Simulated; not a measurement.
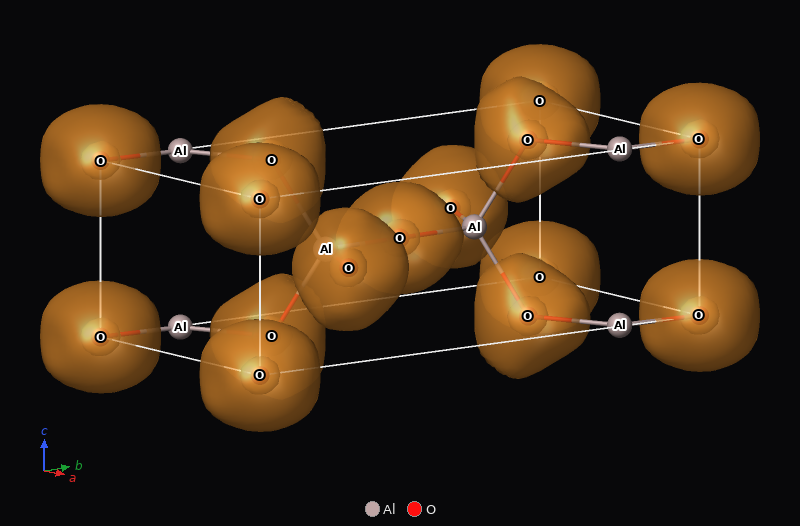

The picture shows: Al2O3. Isosurface of the ELF at 0.65 (orange), seen at an oblique angle. Core shells and regions of very low density are left out. Sticks mark near contacts.

Space group Pnnm; a structure from a database of computed crystals, not necessarily the ambient phase.

These are results of an electronic-structure code, Kohn-Sham DFT of a periodic cell, PBE, built-in PAW, not measurements.

```xyz
10
Lattice="4.6138 0.0000 0.0000 0.0000 9.5633 0.0000 0.0000 0.0000 3.1199" Properties=species:S:1:pos:R:3 pbc="T T T"
Al    4.5353    7.8856    0.0000
Al    0.0785    1.6777    0.0000
Al    2.2284    6.4593    1.5599
Al    2.3854    3.1040    1.5599
O     2.3069    4.7816    1.5599
O     0.5704    7.2016    1.5599
O     1.7364    2.4200    0.0000
O     2.8773    7.1433    0.0000
O     0.0000    0.0000    0.0000
O     4.0433    2.3617    1.5599
```

Identify the bonds, lone pairs and shells in this picture.

Answer. At this value the surface marks out six regions on O in which the atom's valence shell and bonds are merged, counted in one cell of 10 atoms. Regions shared between cells count once.

Values along the shortest contacts:
Al–O (1.68 Å): the ELF peaks at about 0.85 in the valence shell of O, 0.7 Å from its nucleus, and is about 0.80 at the midpoint. Al–O (1.82 Å): the ELF peaks at about 0.85 in the valence shell of O, 0.7 Å from its nucleus, and is about 0.85 at the midpoint.

Does the calculation make it a metal, or give it a gap?

Answer. It is gapped, with a Kohn–Sham gap of 3.5 eV on the k-point mesh, an upper bound to the gap of this method.

Run time: the PBE single point behind this (10 atoms in its input) took 4.4 s on 4 threads of Arm Neoverse V1, with a peak memory of 0.5 GiB. The command was `dft run input.yaml --threads 4 --pin off --max-ram 11264MiB --backend cpu --events-out ev --progress --plain --runs-dir out`. The host was shared with other jobs. The program was a development build.
